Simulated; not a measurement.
**GaN: 8 runs along one coordinate**

System: GaN (P6₃mc, 8 atoms in the cell).
Method: DFT PBE, scalar-relativistic, plane waves, PAW, PAW set soft_1, no spin polarisation.

The 8 runs differ only in the geometry, by a shift of atoms along one path in a fixed cell. The shift s is measured from run 5: N7 moves along the Cartesian direction (0.00, 0.00, 1.00), and Ga1, Ga2, Ga3, Ga4, N5, N6 and N8 with it in fixed proportion. The structure derives from an entry of the Crystallography Open Database.

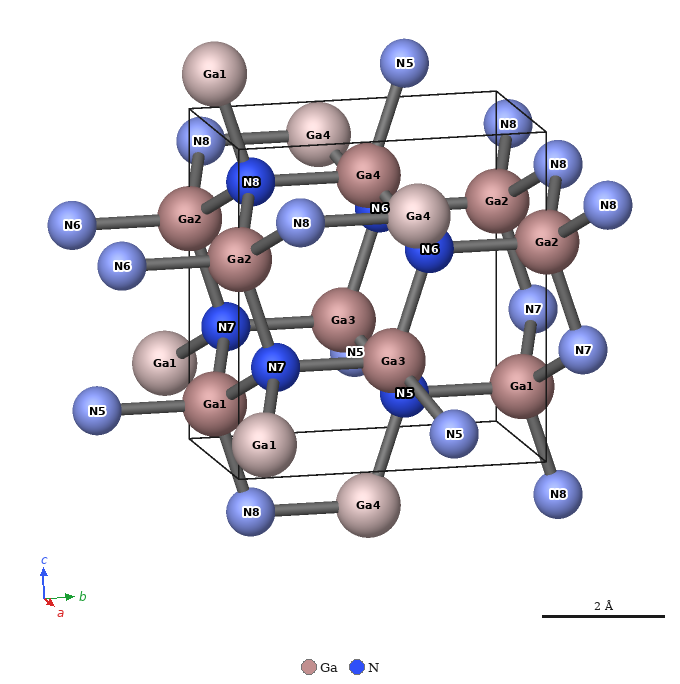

Figure 1. The structure of run 5 (ball-and-stick view of the cell of the calculation, seen slightly off an axis; neighbours outside the cell are drawn fainter; atoms are numbered from 1 in the order of the input).

## Input of run 5
```yaml
crystal:
  lattice:
    - [-3.2185392711, 0.0, 0.0]
    - [0.0, 0.0, -5.243377885]
    - [1.0e-10, -5.5746735437, 0.0]
  atoms:
    - { symbol: Ga, position: [0.5, 0.0018020526, 0.1666659732] }
    - { symbol: Ga, position: [0.0, 0.0018020526, 0.6666659732] }
    - { symbol: Ga, position: [0.0, 0.5018020526, 0.3333340268] }
    - { symbol: Ga, position: [0.5, 0.5018020526, 0.8333340268] }
    - { symbol: "N", position: [0.5, 0.6194640827, 0.1666622712] }
    - { symbol: "N", position: [0.0, 0.6194640827, 0.6666622712] }
    - { symbol: "N", position: [0.0, 0.1194640827, 0.3333377288] }
    - { symbol: "N", position: [0.5, 0.1194640827, 0.8333377288] }
basis:
  ecutwfc: 520.0
kpoints:
  mp_grid: { grid: [8, 6, 6] }
hamiltonian:
  xc: pbe
  pseudopotentials: { kind: paw, paw: { folder: soft_1 } }
scf:
  occupations: { method: gaussian, width: 0.05 }
output:
  forces: true
  stress: true
  eigenvalues: true
```

Command:
```bash
dft run input.yaml --threads 4 --pin off --max-ram 8192MiB --backend cpu --events-out ev --progress --plain --runs-dir out
```

Lattice vectors (Å) and fractional positions of run 5:
```
  -3.218539    0.000000    0.000000
   0.000000    0.000000   -5.243378
   0.000000   -5.574674    0.000000
Ga  0.500000  0.001802  0.166666
Ga  0.000000  0.001802  0.666666
Ga -0.000000  0.501802  0.333334
Ga  0.500000  0.501802  0.833334
N   0.500000  0.619464  0.166662
N  -0.000000  0.619464  0.666662
N  -0.000000  0.119464  0.333338
N   0.500000  0.119464  0.833338
```

Run 7 differs from it as follows:
```diff
-    - { symbol: Ga, position: [0.5, 0.0018020526, 0.1666659732] }
-    - { symbol: Ga, position: [0.0, 0.0018020526, 0.6666659732] }
-    - { symbol: Ga, position: [0.0, 0.5018020526, 0.3333340268] }
-    - { symbol: Ga, position: [0.5, 0.5018020526, 0.8333340268] }
-    - { symbol: "N", position: [0.5, 0.6194640827, 0.1666622712] }
-    - { symbol: "N", position: [0.0, 0.6194640827, 0.6666622712] }
-    - { symbol: "N", position: [0.0, 0.1194640827, 0.3333377288] }
-    - { symbol: "N", position: [0.5, 0.1194640827, 0.8333377288] }
+    - { symbol: Ga, position: [0.5, 0.0036794395, 0.1666645861] }
+    - { symbol: Ga, position: [0.0, 0.0036794395, 0.6666645861] }
+    - { symbol: Ga, position: [0.0, 0.5036794395, 0.3333354139] }
+    - { symbol: Ga, position: [0.5, 0.5036794395, 0.8333354139] }
+    - { symbol: "N", position: [0.5, 0.6101189665, 0.1666534801] }
+    - { symbol: "N", position: [0.0, 0.6101189665, 0.6666534801] }
+    - { symbol: "N", position: [0.0, 0.1101189665, 0.3333465199] }
+    - { symbol: "N", position: [0.5, 0.1101189665, 0.8333465199] }
```

## Results, with one run withheld

```csv
run,shift s of N7 (Å),"free energy per atom, from the lowest run given (meV)",pressure (GPa),gap on the mesh (eV),force along the path (eV/Å)
1,−0.1225,43.64,1.36,1.57,8.258
2,−0.0980,22.29,0.70,1.60,5.744
3,−0.0735,8.13,0.27,1.64,3.550
4,−0.0490,0.25,0.05,1.67,1.645
5,0.0000,0.00,0.11,1.69,−1.403
6,0.0245,6.17,0.34,1.65,−2.589
7,0.0490,?,?,?,?
8,0.0735,27.86,1.12,1.57,−4.372
```

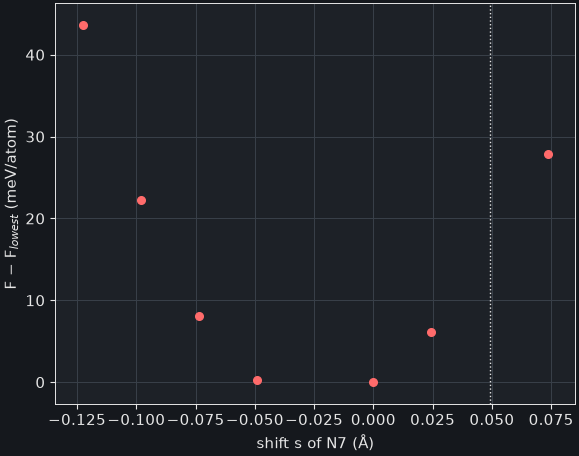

Figure 2. Free energy per atom of the runs given; the dotted line marks run 7.

Fit the runs given and predict run 7.

A cubic polynomial in the coordinate, fitted to the 7 runs given, misses them by at most 0.09 meV per atom. With x = s + 0.0350, it reads F = −1.8718 − 85.138 x + 4225.7 x² − 8451.2 x³ (meV per atom). At run 7 it gives 15.78 meV per atom, and the run itself gives 15.65. The slope of the fit gives a force −dF/ds of −3.567 eV/Å along the path (summed over the atoms that move), and the printed forces give −3.573 eV/Å. The fit has its minimum at s = −0.0246 Å. The gap on the mesh lies between 1.57 eV (run 1) and 1.69 eV (run 5); run 7 has 1.61 eV. These are gaps of this functional on this mesh, which can miss the band edges; they aren't the measured gap.

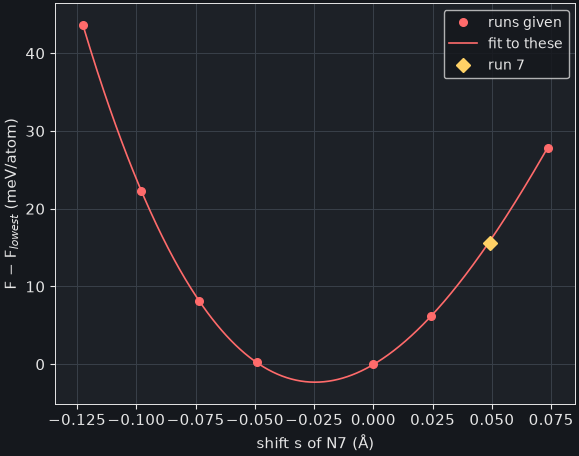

Figure 3. The fit and the withheld run.

## Output, shortened to warnings, some set-up lines, iterations and results (run 7)
```
Basis set: ecut = 520 eV, 2521 PW (Γ), exchange–correlation on 48×80×90 points (8 copies of the dense FFT grid, shifted against one another)
Symmetry: 8 space group operations
k-points: 80 of 288 (time reversal used)
Initial density: superposition of atomic densities (chi_scale 0.1, normalization cell, long waves kept (reshape's long-wave potential 0.00 eV rms))
[...]
SCF iter   1: F=—  HF=-16674.213260 eV  |F-HF|=—  |Δ(HF+E_count)|=         —  Δρ=1.10e-1  dr2=9.86e0  ethr=3.10e-3  ⟨swp⟩=5.2  Hψ=11951  notcnv=0
SCF iter   2: F=—  HF=-16671.762141 eV  |F-HF|=—  |Δ(HF+E_count)|=    2.45e0  Δρ=4.63e-2  dr2=1.06e0  ethr=3.10e-3  ⟨swp⟩=2.5  Hψ=7523  notcnv=0  defer=285
SCF iter   3: F=—  HF=-16671.593740 eV  |F-HF|=—  |Δ(HF+E_count)|=   1.68e-1  Δρ=1.80e-2  dr2=2.22e-1  ethr=1.47e-3  ⟨swp⟩=2.0  Hψ=3590  notcnv=0  defer=285
SCF iter   4: F=—  HF=-16671.568208 eV  |F-HF|=—  |Δ(HF+E_count)|=   2.55e-2  Δρ=3.32e-3  dr2=1.31e-2  ethr=3.08e-4  ⟨swp⟩=3.0  Hψ=6447  notcnv=0  defer=285
SCF iter   5: F=—  HF=-16671.564131 eV  |F-HF|=—  |Δ(HF+E_count)|=   4.08e-3  Δρ=2.78e-3  dr2=4.75e-3  ethr=1.82e-5  ⟨swp⟩=2.0  Hψ=6455  notcnv=0  defer=205
SCF iter   6: F=—  HF=-16671.567739 eV  |F-HF|=—  |Δ(HF+E_count)|=   3.61e-3  Δρ=6.86e-4  dr2=3.44e-4  ethr=6.59e-6  ⟨swp⟩=2.8  Hψ=6504  notcnv=0  defer=205
SCF iter   7: F=—  HF=-16671.568045 eV  |F-HF|=—  |Δ(HF+E_count)|=   3.06e-4  Δρ=9.73e-5  dr2=1.14e-5  ethr=4.78e-7  ⟨swp⟩=2.0  Hψ=5974  notcnv=0  defer=205
SCF iter   8: F=—  HF=-16671.568107 eV  |F-HF|=—  |Δ(HF+E_count)|=   6.14e-5  Δρ=1.69e-5  dr2=2.04e-7  ethr=1.58e-8  ⟨swp⟩=2.0  Hψ=6320  notcnv=0  defer=205
SCF iter   9: F=-16671.568107 eV  HF=-16671.568107 eV  |F-HF|=6.61e-9  |Δ(HF+E_count)|=   3.17e-7  Δρ=2.59e-6  dr2=6.56e-9  ethr=1.39e-10  ⟨swp⟩=10.0  Hψ=15700  notcnv=0
SCF 1 converged in 9 iterations: F = -16671.568107 eV  dr2 = 6.56e-9
SCF converged after 9 iterations
Free energy (F): -16671.568107 eV
Harris-Foulkes:  -16671.568107 eV  (|F-HF|=6.61e-9)
Internal energy: -16671.568107 eV  (E = F + TS)
E sigma→0 (E₀):  -16671.568107 eV
Fermi energy:    10.182938 eV
--- Per-component energies (eV) ---
  E_band       = -49.538888
  E_kinetic    = 958.906909
  E_local      = -5765.193310  (includes V_loc(G=0)·N_el)
  E_nonlocal   = -217.626451
  E_hartree    = 3621.310384
  E_xc         = -487.824761
  E_vxc        = -521.823621  (∫ρ·V_xc dr)
  E_paw        = -8499.297505  (= ΣΔE_a)
  E_vpaw       = -1746.424746  (= ΣTr[D̂ρ^β])
  E_aug_tail   = -0.000073  (compensation charges beyond the density's cutoff)
  E_ewald      = -6281.843299
  E_smearing   = -0.000000  (= −TS)
  E_closure    = 0.000000  (closes the sum)
  Σ components = -16671.568107   (vs F -16671.568107, Δ=0.00e0)
--- Forces (eV/Å), atoms counted from 1 ---
  atom   1  Ga     0.00000000    -0.00112409     0.74377107
  atom   2  Ga     0.00000000    -0.00112409     0.74377107
  atom   3  Ga    -0.00000000     0.00112409     0.74377107
  atom   4  Ga    -0.00000000     0.00112409     0.74377107
  atom   5  N      0.00000000    -0.00139718    -0.74377932
  atom   6  N      0.00000000    -0.00139718    -0.74377932
  atom   7  N     -0.00000000     0.00139718    -0.74377932
  atom   8  N     -0.00000000     0.00139718    -0.74377932
  max |Σ_I F_I| component: 3.30e-5 eV/Å
--- Stress (GPa, compression-positive) ---
        2.772442      -0.000000       0.000000
       -0.000000       2.779646       0.000000
        0.000000       0.000000      -3.485518
  P = ⅓ Tr σ = 0.6889 GPa (6.889 kbar)
```

Cost: 8 timed runs behind this (PBE single point; inputs of 8 atoms) needed 9.3 to 12 s of wall time each (median 10 s), on 4 threads of Intel Xeon Platinum 8488C (Sapphire Rapids). The hosts were shared, and the program was a development build.
